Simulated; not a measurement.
Read the following structure.

```xyz
30
Lattice="7.7103 0.0000 0.0000 -3.8551 6.6773 0.0000 0.0000 0.0000 25.0823" Properties=species:S:1:pos:R:3 pbc="T T T"
P     3.8551    0.0000    7.1187
P     1.9276    3.3386    7.1187
P     0.0000    0.0000    7.1187
P    -1.9276    3.3386    7.1187
Al   -1.9276    5.5644    7.9056
Al    0.0000    2.2258    7.9056
Al    1.9276    5.5644    7.9056
Al    3.8551    2.2258    7.9056
P     1.9276    5.5644   10.2664
P     3.8551    2.2258   10.2664
P    -1.9276    5.5644   10.2664
P     0.0000    2.2258   10.2664
Al    0.0105    4.4458   11.0099
Al    1.9220    1.1249   11.0184
Al    3.8440    4.4490   10.9912
Al    5.7887    1.1107   10.9879
P     3.7259    4.4081   13.4079
P     5.8274    1.0951   13.4757
P     0.1265    4.3999   13.4725
P     1.8949    1.2793   13.4542
Al    1.9745    3.3709   14.7829
Al    3.7810    0.0038   13.5738
Al   -1.9387    3.4121   13.5767
Al   -3.7492    6.6162   14.0703
O    -3.7290    6.4676   15.9495
H     3.3874    5.8012   16.3488
H     0.3930    0.5671   16.6113
O     0.8419    1.7071   17.4295
H     1.2203    2.4053   16.7736
H     1.6179    1.4625   17.9636
```

Question: Give a crystallographic description of this input.

Answer: Formula: Al₆P₆H₂O. It has 30 atoms to the cell (12 Al, 12 P, 4 H, 2 O). H is coordinated by one O at 0.97 to 1.05 Å.

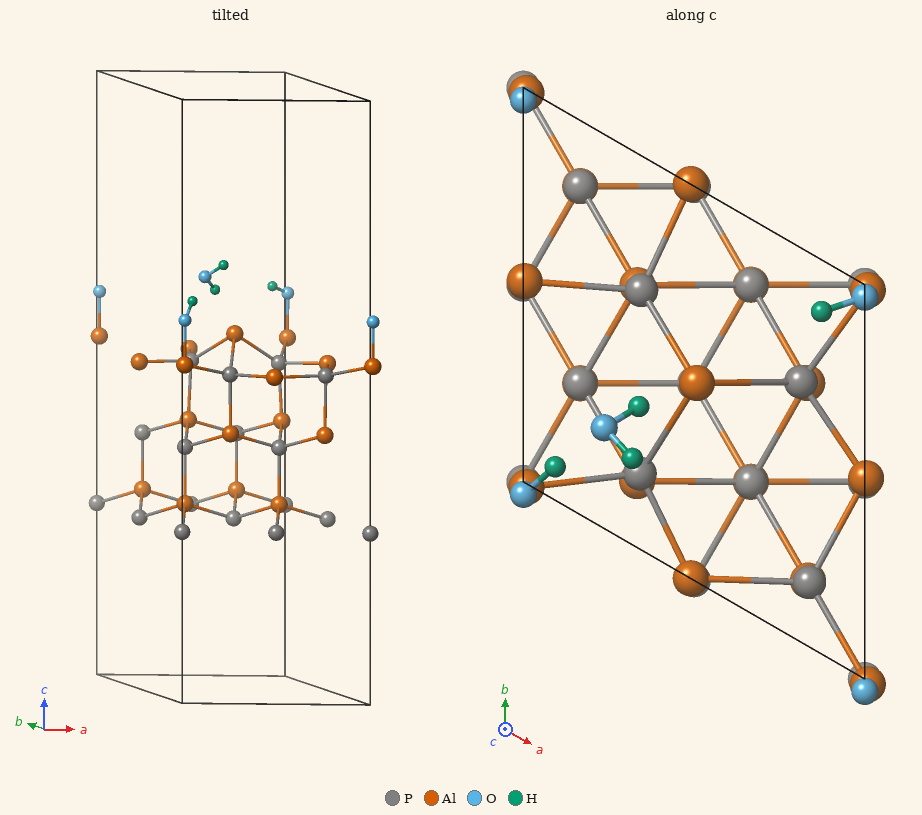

This ball-and-stick model is shown slightly off an axis and along the c axis. The lines enclose the simulation cell; boundary atoms appear with their images.

The model was built from a structure based on an entry of the Crystallography Open Database, from which, or from its relaxed cell, a slab was cut and an adsorbate added. The atoms were relaxed in a fixed cell with DFT PBE+D3(BJ), scalar-relativistic, plane waves, PAW, but for twelve held in place.

Some atoms or directions were held in place while the rest relaxed, and force components of up to 0.8 eV/Å remain.

Time and hardware: the PBE+D3(BJ) relaxation behind this (30 atoms in its input) needed 27 min (wall time) on 2 threads of Arm Neoverse V1, with a peak memory of 1.8 GiB. Launch command: `dft run input.yaml --threads 2 --pin off --max-ram 5120MiB --backend cpu --events-out ev --progress --plain --runs-dir out`. The host was shared, and the program was a development build.
